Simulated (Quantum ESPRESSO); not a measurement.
# Electronic-structure run, with input and output: CdS (part 2 of 2)

The same run, continued: CdS (F-43m, 2 atoms in the cell); Kohn-Sham DFT of a periodic cell, EV93, SSSP 1.3 efficiency PBE, no spin polarisation (Quantum ESPRESSO 7.5); cutoff 816.34 eV, 8×8×8 k-mesh, fermi-dirac of 0.025 eV. The structure derives from an entry of the Crystallography Open Database.

Geometry of the input (Å; fractional positions):
```
0.0000  2.9165  2.9165
2.9165  0.0000  2.9165
2.9165  2.9165  0.0000
Cd 0.0000  0.0000  0.0000
S  0.7500  0.7500  0.7500
```

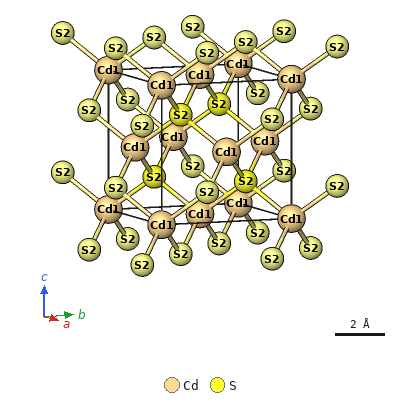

The structure as given in the input (ball-and-stick view of the cell 4 times as large as that of the calculation, set on its symmetry axes, seen slightly off an axis; neighbours outside the cell are drawn fainter; atoms are numbered from 1 in the order of the input).

**What the program printed, continued**
```
     iteration #  5     ecut=    60.00 Ry     beta= 0.50
     Davidson diagonalization with overlap
     ethr =  8.04E-07,  avg # of iterations =  4.4

     total energy              =    -147.87842414 Ry
     estimated scf accuracy    <       0.00005899 Ry

     iteration #  6     ecut=    60.00 Ry     beta= 0.50
     Davidson diagonalization with overlap
     ethr =  3.28E-07,  avg # of iterations =  2.1

     total energy              =    -147.87844235 Ry
     estimated scf accuracy    <       0.00002287 Ry

     iteration #  7     ecut=    60.00 Ry     beta= 0.50
     Davidson diagonalization with overlap
     ethr =  1.27E-07,  avg # of iterations =  2.0

     total energy              =    -147.87845224 Ry
     estimated scf accuracy    <       0.00000504 Ry

     iteration #  8     ecut=    60.00 Ry     beta= 0.50
     Davidson diagonalization with overlap
     ethr =  2.80E-08,  avg # of iterations =  2.2

     total energy              =    -147.87845330 Ry
     estimated scf accuracy    <       0.00000026 Ry

     iteration #  9     ecut=    60.00 Ry     beta= 0.50
     Davidson diagonalization with overlap
     ethr =  1.46E-09,  avg # of iterations =  4.3

     total energy              =    -147.87845353 Ry
     estimated scf accuracy    <       0.00000004 Ry

     iteration # 10     ecut=    60.00 Ry     beta= 0.50
     Davidson diagonalization with overlap
     ethr =  2.01E-10,  avg # of iterations =  2.3

     total energy              =    -147.87845355 Ry
     estimated scf accuracy    <          3.1E-09 Ry

     iteration # 11     ecut=    60.00 Ry     beta= 0.50
     Davidson diagonalization with overlap
     ethr =  1.72E-11,  avg # of iterations =  4.0

     total energy              =    -147.87845356 Ry
     estimated scf accuracy    <          1.1E-09 Ry

     iteration # 12     ecut=    60.00 Ry     beta= 0.50
     Davidson diagonalization with overlap
     ethr =  5.96E-12,  avg # of iterations =  2.0

     total energy              =    -147.87845355 Ry
     estimated scf accuracy    <          9.9E-10 Ry

     iteration # 13     ecut=    60.00 Ry     beta= 0.50
     Davidson diagonalization with overlap
     ethr =  5.49E-12,  avg # of iterations =  2.0

     End of self-consistent calculation

          k = 0.0000 0.0000 0.0000 (  2685 PWs)   bands (ev):

    -6.3626  -1.8277  -1.8277  -1.8277  -1.3747  -1.3747   5.8440   5.8440
     5.8440   7.7959  12.9256  12.9256  12.9256  17.5457  18.5546

          k = 0.0884 0.0884-0.0884 (  2667 PWs)   bands (ev):

    -6.3081  -1.8063  -1.8063  -1.7674  -1.3752  -1.3752   4.9975   5.7327
     5.7327   8.4763  12.7500  13.1111  13.1111  17.1365  17.1365

          k = 0.1768 0.1768-0.1768 (  2632 PWs)   bands (ev):

    -6.1766  -1.7596  -1.7596  -1.5643  -1.3691  -1.3691   3.6051   5.4788
     5.4788   9.2508  12.8672  13.4096  13.4096  16.9630  16.9630

          k = 0.2652 0.2652-0.2652 (  2611 PWs)   bands (ev):

    -6.0465  -1.7229  -1.7229  -1.3499  -1.3499  -1.2196   2.3673   5.2411
     5.2411   9.4887  13.4553  13.4553  13.6881  17.7166  18.0575

          k =-0.3536-0.3536 0.3536 (  2608 PWs)   bands (ev):

    -5.9933  -1.7114  -1.7114  -1.3373  -1.3373  -0.9890   1.8091   5.1462
     5.1462   9.5021  13.4142  13.4142  14.2470  18.1120  18.5479

          k = 0.1768 0.0000 0.0000 (  2657 PWs)   bands (ev):

    -6.2900  -1.7852  -1.7852  -1.7756  -1.3879  -1.3630   5.0099   5.5509
     5.5509   8.7278  12.3451  13.3625  13.3625  16.3715  17.6242

          k = 0.2652 0.0884-0.0884 (  2631 PWs)   bands (ev):

    -6.1846  -1.7541  -1.7348  -1.6303  -1.3875  -1.3510   3.9698   5.2573
     5.3230   9.4973  12.1249  13.6449  13.7910  16.0056  17.5757

          k = 0.3536 0.1768-0.1768 (  2630 PWs)   bands (ev):

    -6.0547  -1.7173  -1.6926  -1.4301  -1.3364  -1.2658   2.7585   5.0072
     5.0279   9.9276  12.5699  13.6853  13.9202  16.7590  18.0607

          k =-0.2652-0.4419 0.4419 (  2618 PWs)   bands (ev):

    -5.9769  -1.6976  -1.6792  -1.3719  -1.3343  -0.9784   1.9654   4.7346
     4.9811  10.0002  12.8608  13.7818  14.2534  17.7281  18.5615

          k =-0.1768-0.3536 0.3536 (  2623 PWs)   bands (ev):

    -5.9944  -1.6957  -1.6925  -1.3580  -1.3571  -1.0532   2.1480   4.6479
     5.1398  10.0008  13.0252  13.6678  13.9784  17.4824  18.5019

          k =-0.0884-0.2652 0.2652 (  2630 PWs)   bands (ev):

    -6.0977  -1.7319  -1.7144  -1.4480  -1.3837  -1.3148   3.1342   4.8134
     5.4240   9.8306  12.8819  13.3964  13.5524  16.4979  17.9243

          k = 0.0000-0.1768 0.1768 (  2635 PWs)   bands (ev):

    -6.2280  -1.7821  -1.7585  -1.6723  -1.3866  -1.3593   4.2717   5.2435
     5.6762   9.1692  12.5493  13.2660  13.4614  16.4657  17.2712

          k = 0.3536 0.0000 0.0000 (  2650 PWs)   bands (ev):

    -6.1163  -1.6746  -1.6746  -1.6338  -1.3771  -1.3344   3.7580   4.9141
     4.9141  10.0245  11.3705  14.4924  14.4924  15.1673  17.8346

          k = 0.4419 0.0884-0.0884 (  2618 PWs)   bands (ev):

    -6.0132  -1.6543  -1.6200  -1.5239  -1.3209  -1.2361   2.9768   4.5358
     4.6523  10.4748  11.3375  14.2854  14.9223  16.1450  18.1720

          k =-0.1768-0.5303 0.5303 (  2626 PWs)   bands (ev):

    -5.9368  -1.6531  -1.6005  -1.4472  -1.3243  -0.9532   2.2734   4.0862
     4.6061  10.6403  11.9697  14.3128  14.7700  17.0729  18.5947

          k =-0.0884-0.4419 0.4419 (  2621 PWs)   bands (ev):

    -5.9299  -1.6596  -1.6186  -1.3945  -1.3539  -0.8766   2.1614   3.8236
     4.7986  10.7320  12.4228  14.3728  14.4214  17.0944  17.5917

          k = 0.0000-0.3536 0.3536 (  2642 PWs)   bands (ev):

    -5.9956  -1.6755  -1.6708  -1.3861  -1.3815  -1.1062   2.6317   4.0327
     5.1335  10.5644  12.8138  13.3946  14.0066  16.6487  18.7818

          k = 0.5303 0.0000 0.0000 (  2630 PWs)   bands (ev):

    -5.9468  -1.5885  -1.5508  -1.5508  -1.3058  -1.1287   2.6679   4.3410
     4.3410  10.5377  10.7288  15.3812  16.0220  16.0220  18.0838

          k =-0.0884-0.6187 0.6187 (  2622 PWs)   bands (ev):

    -5.8959  -1.6042  -1.5240  -1.4985  -1.3060  -0.9263   2.2885   3.9742
     4.2554  10.6144  11.0080  15.3451  16.1259  16.9146  18.5571

          k = 0.0000-0.5303 0.5303 (  2616 PWs)   bands (ev):

    -5.8894  -1.6265  -1.5488  -1.4477  -1.3312  -0.8033   2.1935   3.5790
     4.4382  10.7742  11.8328  15.2797  15.3713  16.1749  18.1343

          k =-0.7071 0.0000 0.0000 (  2586 PWs)   bands (ev):

    -5.8786  -1.6000  -1.4948  -1.4948  -1.2938  -0.9137   2.1724   4.1153
     4.1153  10.3817  10.6768  15.9942  17.1892  17.1892  18.2023

          k = 0.3536 0.1768 0.0000 (  2623 PWs)   bands (ev):

    -6.0804  -1.7074  -1.6818  -1.5061  -1.3589  -1.3084   3.2915   4.6087
     5.1600  10.1898  11.9744  13.5934  14.3254  16.0417  18.0892

          k =-0.2652-0.4419 0.6187 (  2631 PWs)   bands (ev):

    -5.9782  -1.6708  -1.6488  -1.4254  -1.3405  -1.0666   2.4707   4.2109
     4.8798  10.6000  12.3825  13.4128  14.6993  16.7287  18.9606

          k =-0.1768-0.3536 0.5303 (  2620 PWs)   bands (ev):

    -5.9366  -1.6643  -1.6336  -1.3905  -1.3471  -0.8834   2.0576   4.1142
     4.7312  10.6687  12.4847  13.7152  14.9084  16.9573  18.7166

          k =-0.1768-0.5303 0.7071 (  2648 PWs)   bands (ev):

    -5.9371  -1.6148  -1.5939  -1.4826  -1.3195  -1.0229   2.5177   4.0877
     4.4087  10.8974  11.3043  14.1378  15.9682  16.2925  18.8863

          k =-0.0884-0.4419 0.6187 (  2621 PWs)   bands (ev):

    -5.8965  -1.6199  -1.5782  -1.4301  -1.3410  -0.8190   2.2202   3.7363
     4.2936  11.1132  11.9312  14.0378  15.5237  16.6559  18.9213

          k = 0.0000-0.3536 0.5303 (  2627 PWs)   bands (ev):

    -5.9134  -1.6346  -1.6025  -1.4060  -1.3577  -0.8523   2.2736   3.6695
     4.5308  11.1258  12.3393  13.5080  15.4879  16.4437  18.1490

          k =-0.7071 0.1768 0.0000 (  2616 PWs)   bands (ev):

    -5.8794  -1.5980  -1.5425  -1.4624  -1.3167  -0.8311   2.1943   3.9657
     3.9914  11.0206  11.0545  15.4183  15.4447  17.3837  18.9278

          k =-0.7071 0.3536 0.0000 (  2608 PWs)   bands (ev):

    -5.8801  -1.5966  -1.5815  -1.4046  -1.3643  -0.7559   2.2188   3.8237
     3.8698  11.5023  12.1012  13.8246  14.8480  17.5307  19.2092

     the Fermi energy is     6.4233 ev

!    total energy              =    -147.87845356 Ry
     estimated scf accuracy    <          1.9E-11 Ry
     smearing contrib. (-TS)   =      -0.00000000 Ry
     internal energy E=F+TS    =    -147.87845356 Ry

     The total energy is F=E-TS. E is the sum of the following terms:
     one-electron contribution =     -48.58896294 Ry
     hartree contribution      =      39.12429393 Ry
     xc contribution           =     -53.06738423 Ry
     ewald contribution        =     -85.34640031 Ry

     convergence has been achieved in  13 iterations

     Forces acting on atoms (cartesian axes, Ry/au):

     atom    1 type  1   force =     0.00000000   -0.00000000    0.00000000
     atom    2 type  2   force =    -0.00000000    0.00000000   -0.00000000

     Total force =     0.000000     Total SCF correction =     0.000000

     Computing stress (Cartesian axis) and pressure

          total   stress  (Ry/bohr**3)                   (kbar)     P=      175.31
   0.00119173   0.00000000   0.00000000          175.31        0.00        0.00
   0.00000000   0.00119173   0.00000000            0.00      175.31        0.00
   0.00000000   0.00000000   0.00119173            0.00        0.00      175.31

=------------------------------------------------------------------------------=
   JOB DONE.
=------------------------------------------------------------------------------=
```

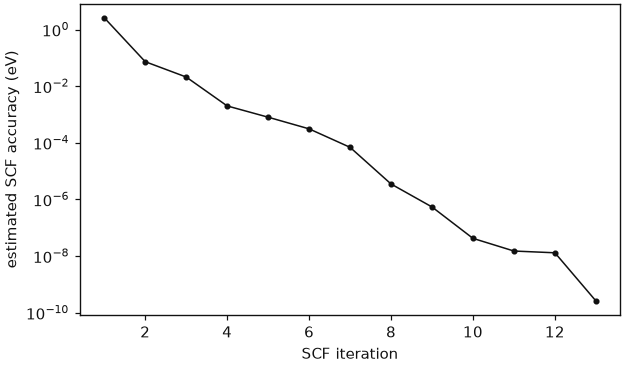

Convergence of the self-consistent field: estimated SCF accuracy against the iteration. The field takes 13 iterations in all.

**Summary**

| quantity | value |
| --- | --- |
| outcome | converged |
| space group (tolerance 0.01 Å) | F-43m (216) |
| electrons treated | 18 |
| free energy | −2011.9889 eV |
| Fermi energy | 6.423 eV |
| gap on the k-point mesh | 1.95 eV |
| gap on the band path | 1.95 eV |
| pressure | 17.53 GPa |
| largest force (length of the vector) | under 0.001 eV/Å |
| wall time | 73 s |
| peak memory | 0.28 GiB |

**Remarks**

Also noted for this run: potentials made for another functional. Points of doubt noted for this run: potentials made for another functional. The cell is under a pressure of 17.5 GPa at this level, so it is not at its volume of zero pressure.

Hardware used: one thread of Intel Xeon Platinum 8488C (Sapphire Rapids). The host was shared with other jobs.
